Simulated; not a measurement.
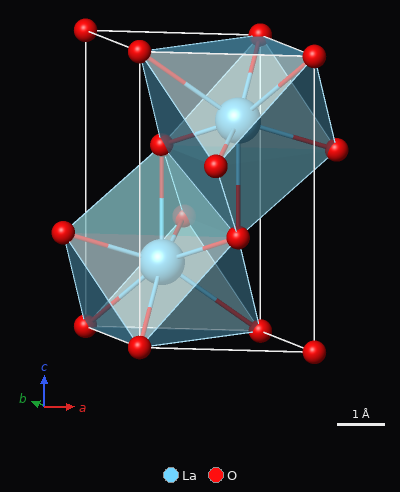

*The input geometry (polyhedral view of the cell of the calculation, seen slightly off an axis; polyhedra are completed across the faces of the cell).*

## La2O3: band-structure calculation

The run: band-structure calculation of La2O3 (P-3m1, 5 atoms in the cell). Method and program: DFT, r2SCAN with spin-orbit coupling, plane waves, PAW.

The structure derives from a Materials Project entry. The geometry comes from this level: r2SCAN (a point of a series of strains). It belongs to a series of runs on one base structure; here: epitaxial_xy strain -3.0%.

What the program printed
```
scf.n_extra_bands = 10 over 40 filled bands (N_el = 40.0): the run solves 50 bands
Engine: dft, x86_64-unknown-linux-gnu
Pseudopotentials: kind: paw_fr
Pseudopotential: La, paw_fr, valence charge 11, recommended cutoff 500 eV (meta_gga), La.paw#standard-fr
Pseudopotential: O, paw_fr, valence charge 6, recommended cutoff 500 eV (meta_gga), O.paw#standard-fr
Functional definition: r2SCAN
  parameter k0 = 0.174
  parameter k1 = 0.065
  parameter a1 = 4.9479
  exchange = r2scan_x(k0 = k0, k1 = k1, a1 = a1)
  correlation = r2scan_c
non-collinear run that drives no moment, with spin-orbit: no starting moment large enough to seed its density (crystal.atoms[].spin), no starting occupations that ask for one, no magnetisation constraint and no magnetic field, so the semilocal B_xc is pinned to zero
Crystal: 5 atoms, lattice volume = 80.226 Å³
Basis set: ecut = 500 eV, 2033 PW (Γ), exchange–correlation on 120×120×192 points (64 copies of the dense FFT grid, shifted against one another)
Bands: 50, of which v1, the nominal top of the filled ones, is band 40 counted from 1 (39 counted from 0)
Symmetry: 12 space group operations + 12 with time reversal
Magnetic group: BNS 164.86 (UNI 1316), of the structure as read, at distance tolerance 4.3e-5 Å
k-points: 69 of 576
Projection manifold: j_resolved (fully-relativistic pseudo-atomic orbitals)
Non-local potential: La, projectors of the file, l = 0: 3, l = 1: 4, l = 2: 4, l = 3: 6
Non-local potential: O, projectors of the file, l = 0: 2, l = 1: 4, l = 2: 2
PAW form: soft (Blöchl's): semilocal exchange-correlation on the pseudo side does not see the compensation charge
PAW frozen core: La, regenerated for the run's functional (the file was generated under x = pbe(κ = 0.804, μ = 0.2195149727645171), c = pbe(β = 0.06672455060314922))
PAW frozen core: O, regenerated for the run's functional (the file was generated under x = pbe(κ = 0.804, μ = 0.2195149727645171), c = pbe(β = 0.06672455060314922))
PAW one-centre angular grid: La, 974 points (default); XC on 285 of its mesh's 2815 points in the sphere
PAW one-centre angular grid: O, 302 points (default); XC on 160 Gauss nodes
Initial density: superposition of atomic densities (chi_scale 0.1, normalization cell, long waves kept (reshape's long-wave potential 0.05 eV rms))
Initial wavefunctions: pseudopotential atomic-orbital guess
Functional: x = r2scan, c = r2scan; τ floored in thin density (d = 2e-4 eV/Å³)
SCF iter   1: F=—  HF=-14217.129841 eV  |F-HF|=—  |Δ(HF+E_count)|=         —  Δρ=4.88e-2  dr2=1.70e0  dr2_τ=3.77e-2  dr2_m=0.00e0 (ungated)  ethr=3.10e-3  |M|=0.00e0 ∫|m|=0.00e0 μB  |m|>n=0.0e0 m-floor=0.0e0 τ_xc=0.0e0  β_m=0.30  ⟨swp⟩=4.2  Hψ=9440  notcnv=0  defer=330
preconditioner: auto → Resta (q_TF=auto, 2.429 Å⁻¹)  ε∞=4.6  [insulator: Δε(μ)=3.845 eV  Ē_g=13.149 eV  n_scr=22 (ndim 8)  ℏωp=24.9 eV  f_vac=0.000  ε∞_Penn≈4.6]
spin=Noncollinear: Resta preconditioning applied to the charge; magnetization (m_x, m_y, m_z) channels mix plain (no charge-response kernel on spin).
SCF iter   2: F=—  HF=-14217.274504 eV  |F-HF|=—  |Δ(HF+E_count)|=   1.45e-1  Δρ=3.15e-2  dr2=8.41e-1  dr2_τ=8.47e-3  dr2_m=0.00e0 (ungated)  ethr=3.10e-3  |M|=0.00e0 ∫|m|=0.00e0 μB  |m|>n=0.0e0 m-floor=0.0e0 τ_xc=0.0e0  β_m=0.55  ⟨swp⟩=3.2  Hψ=2700  notcnv=0  defer=348
SCF iter   3: F=—  HF=-14217.474826 eV  |F-HF|=—  |Δ(HF+E_count)|=   2.00e-1  Δρ=1.84e-2  dr2=2.35e-1  dr2_τ=9.47e-3  dr2_m=0.00e0 (ungated)  ethr=2.10e-3  |M|=0.00e0 ∫|m|=0.00e0 μB  |m|>n=0.0e0 m-floor=0.0e0 τ_xc=0.0e0  β_m=0.57  ⟨swp⟩=4.2  Hψ=3153  notcnv=0  defer=378
SCF iter   4: F=—  HF=-14217.493060 eV  |F-HF|=—  |Δ(HF+E_count)|=   1.82e-2  Δρ=3.64e-3  dr2=1.13e-2  dr2_τ=1.45e-4  dr2_m=0.00e0 (ungated)  ethr=5.88e-4  |M|=0.00e0 ∫|m|=0.00e0 μB  |m|>n=0.0e0 m-floor=0.0e0 τ_xc=0.0e0  β_m=0.77  ⟨swp⟩=4.8  Hψ=2879  notcnv=0  defer=402
SCF iter   5: F=—  HF=-14217.497543 eV  |F-HF|=—  |Δ(HF+E_count)|=   4.48e-3  Δρ=1.42e-3  dr2=1.66e-3  dr2_τ=4.43e-5  dr2_m=0.00e0 (ungated)  ethr=2.82e-5  |M|=0.00e0 ∫|m|=0.00e0 μB  |m|>n=0.0e0 m-floor=0.0e0 τ_xc=0.0e0  β_m=0.81  ⟨swp⟩=3.6  Hψ=3065  notcnv=0  defer=414
SCF iter   6: F=—  HF=-14217.497821 eV  |F-HF|=—  |Δ(HF+E_count)|=   2.78e-4  Δρ=8.58e-4  dr2=5.28e-4  dr2_τ=1.60e-5  dr2_m=0.00e0 (ungated)  ethr=4.15e-6  |M|=0.00e0 ∫|m|=0.00e0 μB  |m|>n=0.0e0 m-floor=0.0e0 τ_xc=0.0e0  β_m=0.75  ⟨swp⟩=2.9  Hψ=3150  notcnv=0  defer=414
SCF iter   7: F=—  HF=-14217.497748 eV  |F-HF|=—  |Δ(HF+E_count)|=   7.36e-5  Δρ=1.25e-4  dr2=1.38e-5  dr2_τ=3.55e-7  dr2_m=0.00e0 (ungated)  ethr=1.32e-6  |M|=0.00e0 ∫|m|=0.00e0 μB  |m|>n=0.0e0 m-floor=0.0e0 τ_xc=0.0e0  β_m=0.84  ⟨swp⟩=3.0  Hψ=3102  notcnv=0  defer=414
SCF iter   8: F=—  HF=-14217.497866 eV  |F-HF|=—  |Δ(HF+E_count)|=   1.18e-4  Δρ=3.12e-5  dr2=7.68e-7  dr2_τ=1.07e-8  dr2_m=0.00e0 (ungated)  ethr=3.46e-8  |M|=0.00e0 ∫|m|=0.00e0 μB  |m|>n=0.0e0 m-floor=0.0e0 τ_xc=0.0e0  β_m=0.92  ⟨swp⟩=2.0  Hψ=2980  notcnv=0  defer=394
SCF iter   9: F=-14217.497866 eV  HF=-14217.497866 eV  |F-HF|=5.34e-9  |Δ(HF+E_count)|=   3.06e-7  Δρ=5.94e-6  dr2=2.76e-8  dr2_τ=4.52e-10  dr2_m=0.00e0 (ungated)  ethr=2.50e-10  |M|=0.00e0 ∫|m|=0.00e0 μB  |m|>n=0.0e0 m-floor=0.0e0 τ_xc=0.0e0  ⟨swp⟩=26.5  Hψ=20073  notcnv=0
SCF 1 converged in 9 iterations: F = -14217.497866 eV  dr2 = 2.76e-8
  greatest PAW one-centre occupation: 0.967 electrons in one spin orbital (limit 2), on the La atom at site 1 (counted from 0), in its partial waves of l = 0
NSCF: frozen V_eff on 7 k-points
SCF converged after 9 iterations
Magnetization: |M| = 0.0000 μB,  M = (+0.0000, +0.0000, +0.0000) μB
Absolute magnetization: 0.0000 μB (∫|m|)
  site 0: m = (+0.0000, +0.0000, +0.0000) μB, |m| = 0.0000 μB  (R = 0.96 Å)
  site 1: m = (+0.0000, +0.0000, +0.0000) μB, |m| = 0.0000 μB  (R = 0.96 Å)
  site 2: m = (+0.0000, +0.0000, +0.0000) μB, |m| = 0.0000 μB  (R = 0.96 Å)
  site 3: m = (+0.0000, +0.0000, +0.0000) μB, |m| = 0.0000 μB  (R = 0.96 Å)
  site 4: m = (+0.0000, +0.0000, +0.0000) μB, |m| = 0.0000 μB  (R = 1.12 Å)
Free energy (F): -14217.497866 eV
Harris-Foulkes:  -14217.497866 eV  (|F-HF|=5.34e-9)
Internal energy: -14217.497866 eV  (E = F + TS)
E sigma→0 (E₀):  -14217.497866 eV
Fermi energy:    9.799960 eV
--- Per-component energies (eV) ---
  E_band       = -21.761869
  E_kinetic    = 919.724340
  E_local      = -1519.458810  (includes V_loc(G=0)·N_el)
  E_nonlocal   = 331.756866
  E_hartree    = 546.127274
  E_xc         = -489.480332
  E_vxc        = -645.048670  (∫ρ·V_xc dr)
  E_paw        = -11327.636822  (= ΣΔE_a)
  E_vpaw       = -238.166751  (= ΣTr[D̂ρ^β])
  E_aug_tail   = 0.003128  (compensation charges beyond the density's cutoff)
  E_vtau       = 37.170235  (kinetic-family band-sum trace: ∫τ·v_τ [+ j·A + Jᵃ·Aᵃ] dr)
  E_ewald      = -2678.573157
  E_core_change = 0.039645  (= ΣΔE_core)
  E_smearing   = -0.000000  (= −TS)
  E_closure    = -0.000000  (closes the sum)
  Σ components = -14217.497866   (vs F -14217.497866, Δ=0.00e0)
--- Forces (eV/Å), atoms counted from 1 ---
  atom   1  La     0.00000000    -0.00000000    -0.00635184
  atom   2  La    -0.00000000     0.00000000     0.00635184
  atom   3  O      0.00000000     0.00000000    -0.00268736
  atom   4  O      0.00000000     0.00000000     0.00268736
  atom   5  O      0.00000000     0.00000000     0.00000000
  max |Σ_I F_I| component: 3.59e-17 eV/Å
--- Stress (GPa, compression-positive) ---
        7.816455       0.000000       0.000000
       -0.000000       7.816455       0.000000
        0.000000       0.000000      -0.011304
  P = ⅓ Tr σ = 5.2072 GPa (52.072 kbar)
--- Band table (eV; the first three rows and the last of 69) ---
  k-point 0: bands = ["-20.8545", "-20.8545", "-20.6252", "-20.6252", "-8.3026", "-8.3026", "-7.0178", "-7.0178", "-6.5911", "-6.5911", "-5.2754", "-5.2754", "-5.0140", "-5.0140", "-3.0715", "-3.0715", "-2.8700", "-2.8700", "-2.8026", "-2.8026", "-2.4092", "-2.4092", "7.2175", "7.2175", "7.2397", "7.2397", "7.2403", "7.2403", "7.3669", "7.3669", "7.4141", "7.4141", "7.9418", "7.9418", "9.2012", "9.2012", "9.2767", "9.2767", "9.5457", "9.5457", "14.5452", "14.5452", "15.0935", "15.0935", "15.1279", "15.1279", "15.4963", "15.4963", "15.7292", "15.7292"]
  k-point 1: bands = ["-20.8227", "-20.8227", "-20.6592", "-20.6592", "-8.1921", "-8.1921", "-7.0506", "-7.0506", "-6.7573", "-6.7573", "-5.1871", "-5.1871", "-5.0228", "-5.0228", "-3.0488", "-3.0488", "-2.8932", "-2.8932", "-2.7716", "-2.7716", "-2.4207", "-2.4207", "6.9805", "6.9805", "7.0425", "7.0425", "7.0780", "7.0780", "7.5679", "7.5679", "7.6068", "7.6068", "8.2670", "8.2670", "9.2095", "9.2095", "9.2929", "9.2929", "9.3085", "9.3085", "14.6670", "14.6670", "15.1561", "15.1561", "15.1789", "15.1789", "15.4587", "15.4587", "15.7010", "15.7010"]
  k-point 2: bands = ["-20.7575", "-20.7575", "-20.7267", "-20.7267", "-8.0479", "-8.0479", "-7.1571", "-7.1571", "-6.8696", "-6.8696", "-5.0895", "-5.0895", "-5.0550", "-5.0550", "-3.0154", "-3.0154", "-2.9272", "-2.9272", "-2.7384", "-2.7384", "-2.4343", "-2.4343", "6.8642", "6.8642", "6.9362", "6.9362", "6.9646", "6.9646", "7.6767", "7.6767", "7.7063", "7.7063", "8.7322", "8.7322", "8.7983", "8.7983", "9.2479", "9.2479", "9.3436", "9.3436", "14.9889", "14.9889", "15.0498", "15.0498", "15.2162", "15.2162", "15.2325", "15.2325", "15.8911", "15.8911"]
  k-point 68: bands = ["-20.5111", "-20.5111", "-20.5111", "-20.5111", "-8.9194", "-8.9194", "-8.6039", "-8.6039", "-7.1539", "-7.1539", "-5.5201", "-5.5201", "-4.6136", "-4.6136", "-3.6404", "-3.6404", "-3.1472", "-3.1472", "-2.3861", "-2.3861", "-1.7311", "-1.7311", "7.4395", "7.4395", "7.5222", "7.5222", "7.7583", "7.7583", "8.3996", "8.3996", "8.4323", "8.4323", "9.0822", "9.0822", "9.2395", "9.2395", "9.3059", "9.3059", "9.5575", "9.5575", "14.4955", "14.4955", "15.1117", "15.1117", "15.2854", "15.2854", "15.2933", "15.2933", "15.7331", "15.7331"]
```

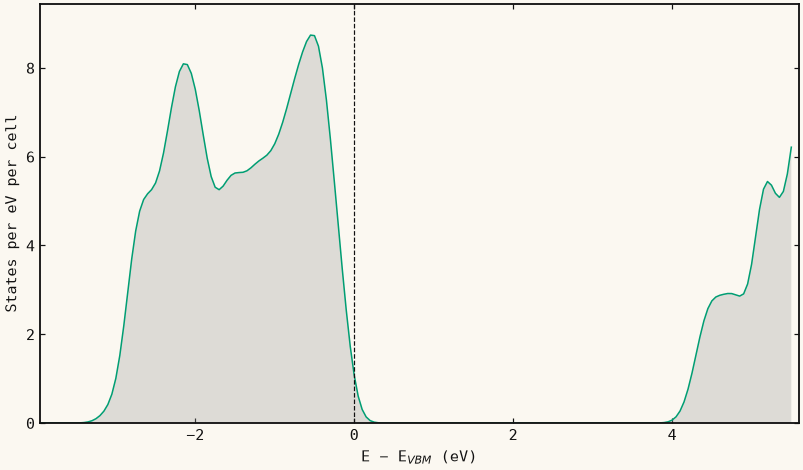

*Density of states (the curve is built from the levels of the k mesh with Gaussians 0.3 eV wide, which also blur the band edges), with energies from the valence-band top.*

There is a gap of 4.18 eV on the k-point mesh. Small ripples come from the finite k-point mesh.

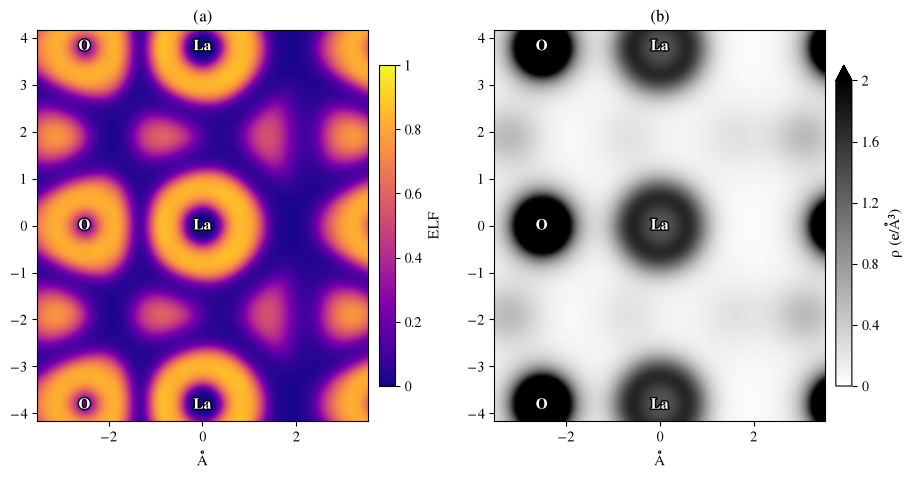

*(a) ELF; (b) valence electron density on the (11̄0) plane of the conventional cell.*

The section cuts through La and O sites. Away from the nuclei the density in this plane falls to 0.04 e/Å³ at its lowest. The strong features right at La lie inside the PAW spheres (semicore, d or f shells) and say nothing about bonding. The fields are those of the smooth PAW valence density.

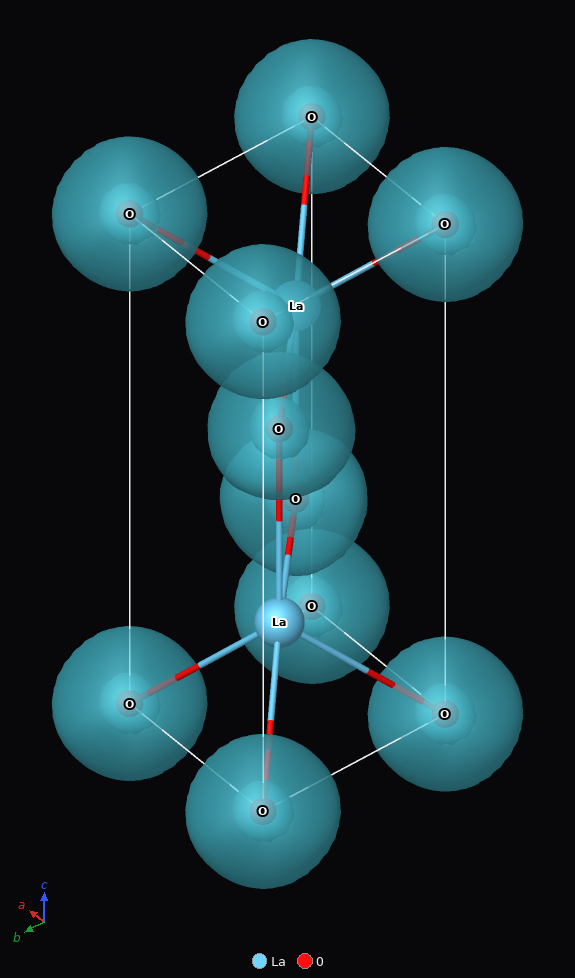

*Isosurface of the ELF at 0.7 (cyan), seen at an oblique angle. Only the valence region is drawn (cores and ρ < 0.01 e/Å³ removed). Sticks mark near contacts. The outline is the cell set on symmetry axes.*

Profiles from the grid: La–O (2.32 Å): the ELF is about 0.30 at the midpoint. La–O (2.51 Å): the ELF is about 0.20 at the midpoint, as expected for ionic bonding with no shared pair.

The run was set up as follows.

Input file
```yaml
crystal:
  lattice:
    - [3.8170484982, 0.0, 0.0]
    - [-1.9085242491, 3.3056609669, 0.0]
    - [0.0, 0.0, 6.358138772]
  atoms:
    - { symbol: La, position: [0.6666666667, 0.3333333333, 0.7536660847] }
    - { symbol: La, position: [0.3333333333, 0.6666666667, 0.2463339153] }
    - { symbol: O, position: [0.6666666667, 0.3333333333, 0.3584379042] }
    - { symbol: O, position: [0.3333333333, 0.6666666667, 0.6415620958] }
    - { symbol: O, position: [0.0, 0.0, 0.0] }
kpoints:
  mp_grid: { grid: [12, 12, 4] }
  band_path:
    path:
      - [0.0, 0.0, 0.0]
      - [0.5, 0.0, 0.0]
      - [0.3333333333, 0.3333333333, 0.0]
      - [0.0, 0.0, 0.5]
      - [0.5, 0.0, 0.5]
      - [0.3333333333, 0.3333333333, 0.5]
      - [0.0, 0.5, 0.0]
    npoints: 1
hamiltonian:
  xc: r2scan
scf:
  occupations: { method: fixed }
  n_extra_bands: 10
magnetization:
  noncollinear: true
  spin_orbit: true
output:
  forces: true
  stress: true
  eigenvalues: true
  write_density: true
  write_potential: true
  elf: true
  volumetric_format: npy
```

Results in brief

| quantity | value |
| --- | --- |
| outcome | converged |
| space group (tolerance 0.01 Å) | P-3m1 (164) |
| electrons treated | 40 |
| free energy | −14217.4979 eV |
| Fermi energy | 9.800 eV |
| gap on the k-point mesh | 4.18 eV |
| net moment of the cell | 0.00 μB |
| integrated absolute moment | 0.00 μB |
| pressure | 5.21 GPa |
| largest force (length of the vector) | 0.006 eV/Å |
| hardware | 1 × NVIDIA H100 80GB HBM3, 2 threads of AMD EPYC (Zen 3), 1656 GiB of memory available, shared host |
| wall time | 18 s (CPU time 14 s) |
| peak memory | 1.6 GiB |
